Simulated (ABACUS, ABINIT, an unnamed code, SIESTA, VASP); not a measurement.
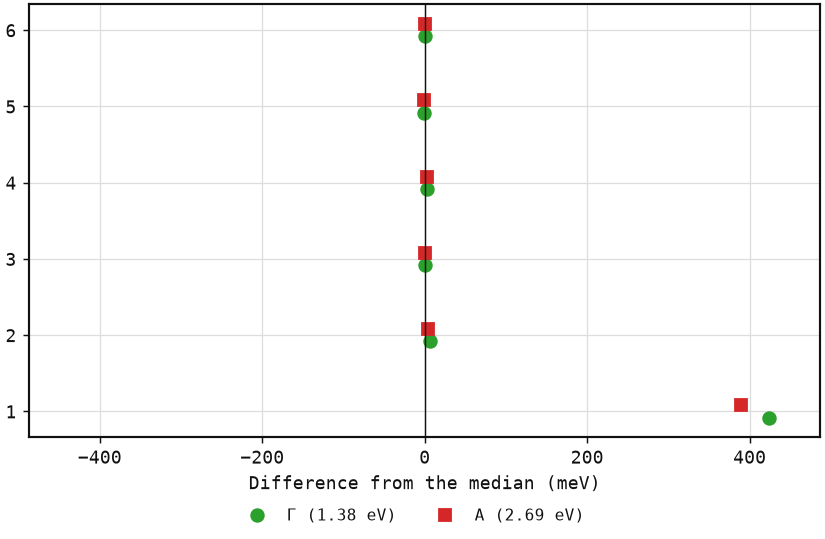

Lowest conduction level at each named k point, counted from the valence-band top at Γ, for wurtzite AgI, space group P6_3mc, 4 atoms in the cell; a = 4.590 Å, c = 7.520 Å (hexagonal axes). Six runs by five programs used PBE (no spin polarisation, no spin-orbit coupling) on the same cell and 7×7×4 k mesh. The plot shows each result less the median of the plane-wave and all-electron runs, which the legend gives.

> The programs are ABACUS, ABINIT, the unnamed code, unnamed-code LAPW, SIESTA and VASP. Which number lies farthest out, and which program is it likely to be?

Number 1, off by +424 meV at Γ; it is SIESTA (local basis). The numbers: 1 SIESTA; 2 ABINIT; 3 unnamed-code LAPW; 4 VASP; 5 ABACUS; 6 the unnamed code.

The plane-wave and all-electron programs (unnamed code, unnamed-code LAPW, ABINIT, ABACUS and VASP) agree within 9 meV at these points; their potentials differ as well, also in the shells treated as valence. SIESTA departs by up to +424 meV (at Γ).

| program | kind | valence electrons | Γ (eV) | A (eV) |
| --- | --- | --- | --- | --- |
| SIESTA | local basis | 52 | 1.800 | 3.081 |
| ABINIT | plane waves | 36 | 1.383 | 2.695 |
| unnamed-code LAPW | all-electron | – | 1.376 | 2.691 |
| VASP | plane waves | 36 | 1.379 | 2.694 |
| ABACUS | plane waves | 52 | 1.375 | 2.691 |
| unnamed code | plane waves | 72 | 1.376 | 2.691 |

Settings. PseudoDojo 0.4 standard (PBE files), DZP (energy shift 0.002 Ry) basis, Fermi-Dirac smearing of 0.05 eV (SIESTA 5.4.2). JTH PAW PBE v2.0, 463 eV cutoff, Fermi-Dirac smearing of 0.05 eV (ABINIT). all-electron LAPW, Fermi-Dirac smearing of 0.05 eV (unnamed code). VASP PAW PBE potentials, release 64 (I, Ag), 520 eV cutoff, Fermi-Dirac smearing of 0.05 eV (VASP 6.6.1). PseudoDojo NC SR 0.4.1 PBE standard, 1116 eV cutoff, Fermi-Dirac smearing of 0.05 eV (ABACUS). Unnamed-code PAW, 420 eV cutoff, Fermi-Dirac smearing of 0.05 eV (unnamed code).

Spin-orbit coupling is left out, which matters for I. LDA, GGA and most meta-GGA functionals understate gaps. SIESTA: the basis of atomic orbitals isn't converged, which shifts gaps and empty levels.

Wall time of the runs with 4 atoms in the input: PBE single point in the unnamed code, 12 s on one thread; PBE band structure in the unnamed code, 48 s on 2 threads. The times give a sense of scale. The hosts were shared, so the times are rough. The unnamed code was a development build.
